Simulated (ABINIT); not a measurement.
FeCo

Input file:

```
# Pseudopotentials
pp_dirpath "./"
pseudos "Co.GGA_PBE-JTH.xml, Fe.GGA_PBE-JTH.xml"

# Structure
structure "poscar:POSCAR"
natom 2

# Plane-wave basis
ecut 26.0
pawecutdg 48.0

# k points
kptopt 1
ngkpt 9 9 9
nshiftk 1
shiftk 0.0 0.0 0.0

# Exchange and correlation
ixc 11

# Bands and occupations
nband 22
occopt 3
tsmear 0.05 eV

# Spin
nsppol 2
spinat
     0.0000000000     0.0000000000     2.0000000000
     0.0000000000     0.0000000000     3.0000000000

# SCF cycle
nstep 100
tolvrs 1.0e-9

# Output
iomode 3
prtwf 0
prteig 0
prtebands 0
prtden 1
prtvha 1
prtvclmb 1
prtpot 1
```

Command:

```sh
abinit run.abi > log 2>&1
```

Below, planes, directions and counts refer to the conventional cell (a = 2.86 Å, b = 2.86 Å, c = 2.86 Å, α = 90.00°, β = 90.00°, γ = 90.00°).

Space group Pm-3m; computed pressure about −3 GPa in this cell; spin-polarised.

The calculation used Kohn-Sham DFT of a periodic cell, PBE, JTH PAW PBE v2.0 (ABINIT).

The density is the valence pseudo-density of a PAW calculation; it isn't the true density close to the nuclei.

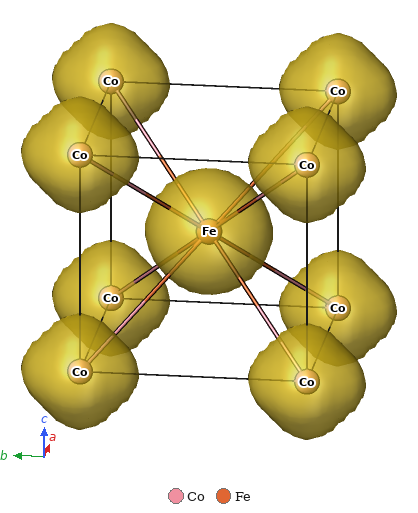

Figure 1. Isosurface of the magnetisation density (up minus down) at +0.4 e/Å³ (yellow), seen at an oblique angle. Sticks mark near contacts.

### Describe the spin distribution.

The spin density sits on Co: +1.8 μB; Fe: +2.8 μB in one cell of 2 atoms: parallel moments (a ferromagnetic arrangement) in this solution. The cell of the calculation (2 atoms) carries 4.5 μB of net spin moment.

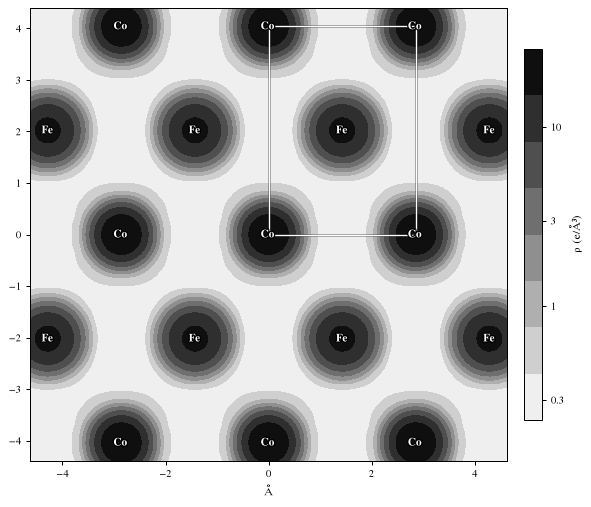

Figure 2. Valence charge density (pseudo) on the (011̄) plane of the conventional cell.

### Read the bonding off the picture.

The section cuts through Co and Fe sites.
Fe–Co (2.47 Å): ρ is about 0.34 e/Å³ halfway.
Between the atoms the lowest density in this plane is 0.23 e/Å³.

Cost: the PBE single point behind this (2 atoms in its input) took 1.7 min of wall time on one thread of Arm Neoverse V2. The host was shared with other jobs, which can slow a run.
